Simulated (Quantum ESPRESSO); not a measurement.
## Energy of As along an even scaling of the cell

System: As (Pm-3m, 1 atom in the cell).
Method: Kohn-Sham DFT of a periodic cell, PBEsol, GBRV 1.5 PBEsol, no spin polarisation (Quantum ESPRESSO 7.5).

The 7 runs differ only in the geometry, by an even scaling of the cell at fixed fractional positions. The structure derives from a Materials Project entry.

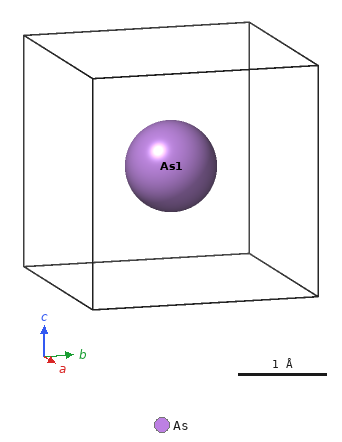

Figure 1. The structure of run 4 (ball-and-stick view of the cell of the calculation, seen slightly off an axis; atoms are numbered from 1 in the order of the input). An atom can appear more than once, as a periodic image.

### Input of run 4
```
&CONTROL
  calculation = 'scf'
  prefix = 'pwscf'
  outdir = './tmp'
  pseudo_dir = './pseudo'
  tprnfor = .true.
  tstress = .true.
  disk_io = 'low'
/
&SYSTEM
  ibrav = 0
  nat = 1
  ntyp = 1
  ecutwfc = 45
  ecutrho = 360
  nbnd = 7
  occupations = 'smearing'
  smearing = 'fd'
  degauss = 0.00367493
/
&ELECTRONS
  conv_thr = 2d-10
  electron_maxstep = 120
  mixing_beta = 0.5
/
ATOMIC_SPECIES
As    74.9216 as_pbesol_v1.uspp.F.UPF
CELL_PARAMETERS angstrom
   2.7036817444    0.0000000000    0.0000000000
   0.0000000000    2.7036817444    0.0000000000
   0.0000000000    0.0000000000    2.7036817444
ATOMIC_POSITIONS crystal
As     0.5000000000    0.5000000000    0.5000000000
K_POINTS automatic
10 10 10 0 0 0
```

### File pp_density.in of run 4
```
&INPUTPP
  prefix = 'pwscf'
  outdir = './tmp'
  filplot = 'density.dat'
  plot_num = 0
/
&PLOT
  nfile = 1
  filepp(1) = 'density.dat'
  iflag = 3
  output_format = 6
  fileout = 'density.cube'
/
```

### File pp_potential.in of run 4
```
&INPUTPP
  prefix = 'pwscf'
  outdir = './tmp'
  filplot = 'potential.dat'
  plot_num = 11
/
&PLOT
  nfile = 1
  filepp(1) = 'potential.dat'
  iflag = 3
  output_format = 6
  fileout = 'potential.cube'
/
```

Command:
```bash
OMP_NUM_THREADS=1 mpirun -n 2 pw.x -nk 2 -in pw.in > pw.out
OMP_NUM_THREADS=1 mpirun -n 1 pp.x -in pp_density.in > pp_density.out
OMP_NUM_THREADS=1 mpirun -n 1 pp.x -in pp_potential.in > pp_potential.out
```

Lattice vectors (Å) and fractional positions of run 4:
```
   2.703682    0.000000    0.000000
   0.000000    2.703682    0.000000
   0.000000    0.000000    2.703682
As  0.500000  0.500000  0.500000
```

Run 5 has the same physical settings and fractional positions; its lattice vectors (Å) are:
```
   2.721587    0.000000    0.000000
   0.000000    2.721587    0.000000
   0.000000    0.000000    2.721587
```

### Results, with one run withheld

```tsv
run	volume per atom (Å³)	free energy per atom, from the lowest run given (meV)	pressure (GPa)
1	18.578	13.76	5.01
2	18.973	4.21	2.72
3	19.368	0.00	0.68
4	19.764	0.56	−1.15
5	20.159	?	?
6	20.554	14.09	−4.27
7	20.949	26.27	−5.61
```

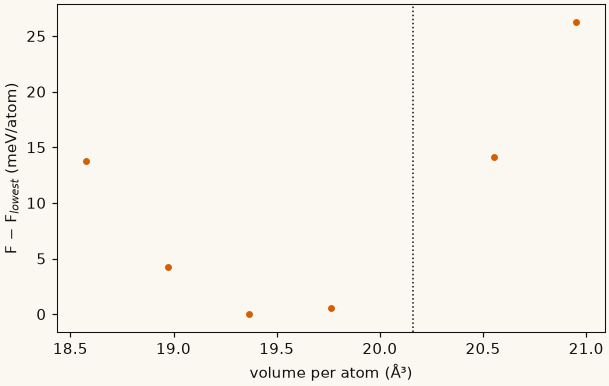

Figure 2. Free energy per atom of the runs given; the dotted line marks run 5.

Fit the runs given and predict run 5.

A cubic polynomial in V^(−2/3) (the Birch–Murnaghan form), fitted to the 6 runs given, misses them by at most 0.01 meV per atom. With x = V^(−2/3) − 0.13724 Å⁻², it reads F = 0.0078057 − 943.89 x + 6.594e+05 x² + 6.712e+05 x³ (meV per atom). At run 5 it gives 5.40 meV per atom, and the run itself gives 5.40. The slope of the fit gives a pressure −dF/dV of −2.78 GPa there, and the run prints −2.79 GPa. The fit has its minimum at 19.516 Å³ per atom, where V d²F/dV² gives 91.8 GPa: the bulk modulus at this level, since symmetry fixes the shape and the positions.

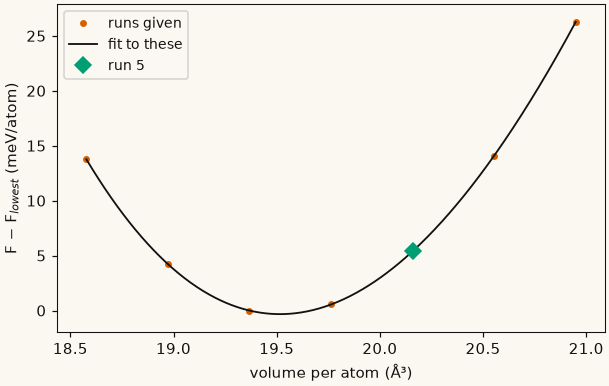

Figure 3. The fit and the withheld run.

### Some lines of the output (run 5)
```
[...]
     unit-cell volume          =     136.0390 (a.u.)^3
     number of k points=    56  Fermi-Dirac smearing, width (Ry)=  0.0037
     total energy              =     -39.97730973 Ry
     total energy              =     -39.97734525 Ry
     total energy              =     -39.97736306 Ry
     total energy              =     -39.97737674 Ry
     total energy              =     -39.97737678 Ry
     the Fermi energy is     7.8153 ev
!    total energy              =     -39.97737678 Ry
     The total energy is F=E-TS. E is the sum of the following terms:
     Computing stress (Cartesian axis) and pressure
          total   stress  (Ry/bohr**3)                   (kbar)     P=      -27.90
```

Run times: 7 timed runs behind this (PBEsol single point) needed 2.5 to 4.4 s of wall time each (median 2.7 s), on 2 MPI ranks of Arm Neoverse V2. The hosts were shared, so the times are rough.
